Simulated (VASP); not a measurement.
## Energy of TaO₂ along an even scaling of the cell

System: TaO₂ (P4₂/mnm, 6 atoms in the cell).
Method: Kohn-Sham DFT of a periodic cell, PBEsol, VASP PAW PBE potentials, recommended, no spin polarisation (VASP 6.6.1).

The 7 runs differ only in the geometry, by an even scaling of the cell at fixed fractional positions. The structure derives from a Materials Project entry.

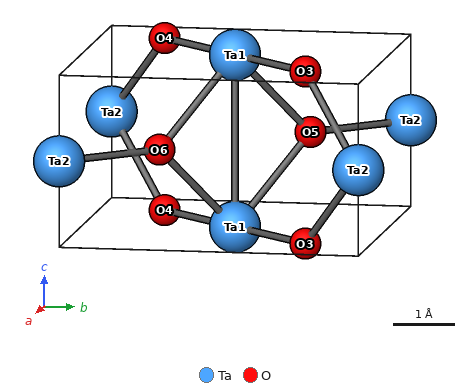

Figure 1. The structure of run 4 (ball-and-stick view of the cell of the calculation, seen at an oblique angle; atoms are numbered from 1 in the order of the input). An atom can appear more than once, as a periodic image.

**INCAR of run 4**
```
SYSTEM = TaO2
ALGO = Normal
EDIFF = 1E-7
ENCUT = 520
GGA = PS
ISIF = 2
ISMEAR = -1
KPAR = 2
LASPH = .TRUE.
LCHARG = .FALSE.
LREAL = .FALSE.
LWAVE = .FALSE.
NBANDS = 32
NELM = 100
PREC = Accurate
SIGMA = 0.05
```

**KPOINTS of run 4**
```
k-points
0
G
  6 6 9
  0 0 0
```

**POSCAR of run 4**
```
TaO2
1.0
    5.0071460000      0.0000000000      0.0000000000
    0.0000000000      5.0071460000      0.0000000000
    0.0000000000      0.0000000000      2.8761010000
Ta O
2 4
Direct
    0.5000000000      0.5000000000      0.0000000000
    0.0000000000      0.0000000000      0.5000000000
    0.7852760000      0.7852760000      0.0000000000
    0.2147240000      0.2147240000      0.0000000000
    0.2852760000      0.7147240000      0.5000000000
    0.7147240000      0.2852760000      0.5000000000
```

Command:
```bash
cat potpaw_PBE.64/Ta_pv/POTCAR potpaw_PBE.64/O/POTCAR > POTCAR
mpirun -np 2 vasp_std > vasp.out
```

Run 3 differs from it as follows:
```diff
-    5.0071460000      0.0000000000      0.0000000000
-    0.0000000000      5.0071460000      0.0000000000
-    0.0000000000      0.0000000000      2.8761010000
+    4.9735399807      0.0000000000      0.0000000000
+    0.0000000000      4.9735399807      0.0000000000
+    0.0000000000      0.0000000000      2.8567977271
```

**Results, with one run withheld**

| run | volume per atom (Å³) | free energy per atom, from the lowest run given (meV) | pressure (GPa) |
| --- | --- | --- | --- |
| 1 | 11.297 | 9.82 | 9.58 |
| 2 | 11.537 | 0.00 | 3.14 |
| 3 | 11.778 | ? | ? |
| 4 | 12.018 | 6.85 | −7.76 |
| 5 | 12.258 | 21.67 | −12.36 |
| 6 | 12.499 | 43.04 | −16.47 |
| 7 | 12.739 | 70.24 | −20.15 |

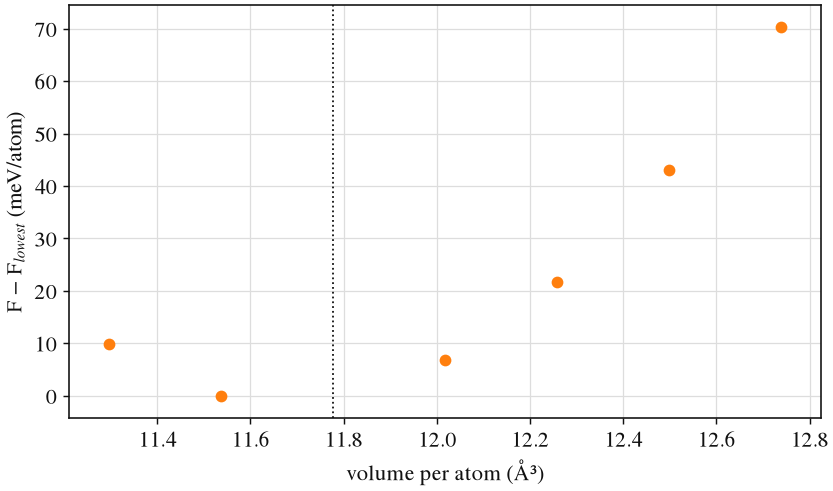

Figure 2. Free energy per atom of the runs given; the dotted line marks run 3.

Fit the runs given and predict run 3.

A cubic polynomial in V^(−2/3) (the Birch–Murnaghan form), fitted to the 6 runs given, misses them by at most 0.03 meV per atom. With x = V^(−2/3) − 0.19036 Å⁻², it reads F = 7.9296 − 4728.9 x + 5.9411e+05 x² + 7.2556e+05 x³ (meV per atom). At run 3 it gives −0.66 meV per atom, and the run itself gives −0.67. The slope of the fit gives a pressure −dF/dV of −2.39 GPa there, and the run prints −2.62 GPa. The two needn't agree exactly: the fit is approximate, and the printed stress carries an error of its own. The fit has its minimum at 11.675 Å³ per atom, where V d²F/dV² gives 278 GPa. Cell shape and fractional positions are held, so this is the stiffness under even scaling; the relaxed bulk modulus wasn't computed.

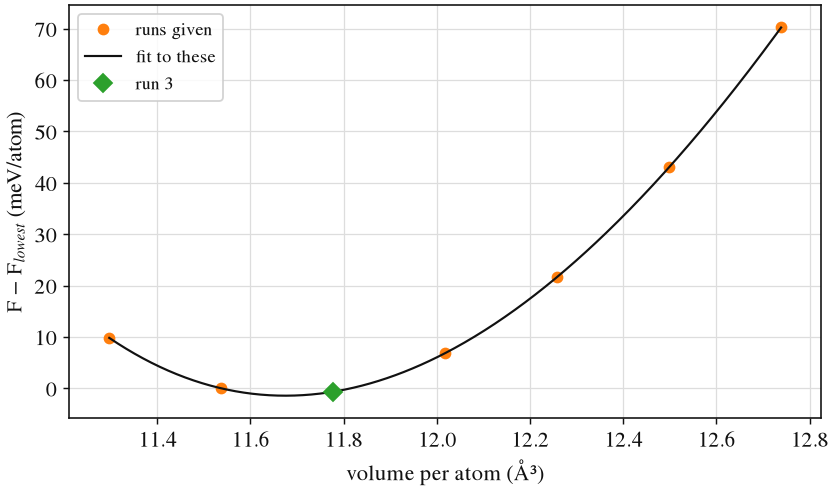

Figure 3. The fit and the withheld run.

**OSZICAR and lines of OUTCAR (run 3)**
```
N       E                     dE             d eps       ncg     rms          rms(c)
DAV:   1     0.411908444603E+03    0.41191E+03   -0.25880E+04  3200   0.147E+03
DAV:   2    -0.442157903323E+02   -0.45612E+03   -0.43873E+03  3864   0.425E+02
DAV:   3    -0.703826246055E+02   -0.26167E+02   -0.25882E+02  3952   0.101E+02
DAV:   4    -0.707200907839E+02   -0.33747E+00   -0.33679E+00  3920   0.122E+01
DAV:   5    -0.707254879413E+02   -0.53972E-02   -0.53955E-02  4104   0.130E+00    0.394E+01
DAV:   6    -0.621075102376E+02    0.86180E+01   -0.40643E+01  3736   0.400E+01    0.162E+01
DAV:   7    -0.618471487385E+02    0.26036E+00   -0.22122E+00  3672   0.922E+00    0.111E+01
DAV:   8    -0.617629952395E+02    0.84153E-01   -0.37283E-01  3928   0.487E+00    0.253E+00
DAV:   9    -0.617513833643E+02    0.11612E-01   -0.26928E-02  3752   0.127E+00    0.213E-01
DAV:  10    -0.617507643060E+02    0.61906E-03   -0.63229E-03  3952   0.538E-01    0.606E-02
DAV:  11    -0.617507278605E+02    0.36446E-04   -0.36043E-04  3736   0.123E-01    0.180E-02
DAV:  12    -0.617507439232E+02   -0.16063E-04   -0.18767E-05  3976   0.267E-02    0.838E-03
DAV:  13    -0.617507448095E+02   -0.88635E-06   -0.13588E-06  3984   0.808E-03    0.461E-03
DAV:  14    -0.617507448105E+02   -0.98998E-09   -0.29654E-07  3112   0.393E-03
   1 F= -.61750745E+02 E0= -.61739671E+02  d E =-.221472E-01
[... from OUTCAR:]
  free energy    TOTEN  =       -61.75074481 eV
  energy without entropy =      -61.72859759  energy(sigma->0) =      -61.73967120
 E-fermi :   5.5164     XC(G=0): -11.6692     alpha+bet :-11.0181
  free  energy   TOTEN  =       -61.7507448105 eV
  energy  without entropy=      -61.7285975926  energy(sigma->0) =      -61.73967120
```

Notes: Spin–orbit coupling is left out, which matters for Ta.

Wall times with 6 atoms in the input: PBEsol equation of state (6 runs), 26 to 37 s each; PBEsol single point, 32 s. They ran on 2 MPI ranks of Intel Xeon 6975P-C (Granite Rapids). The times give a sense of scale, and aren't a controlled comparison. The hosts were shared, so the times are rough.
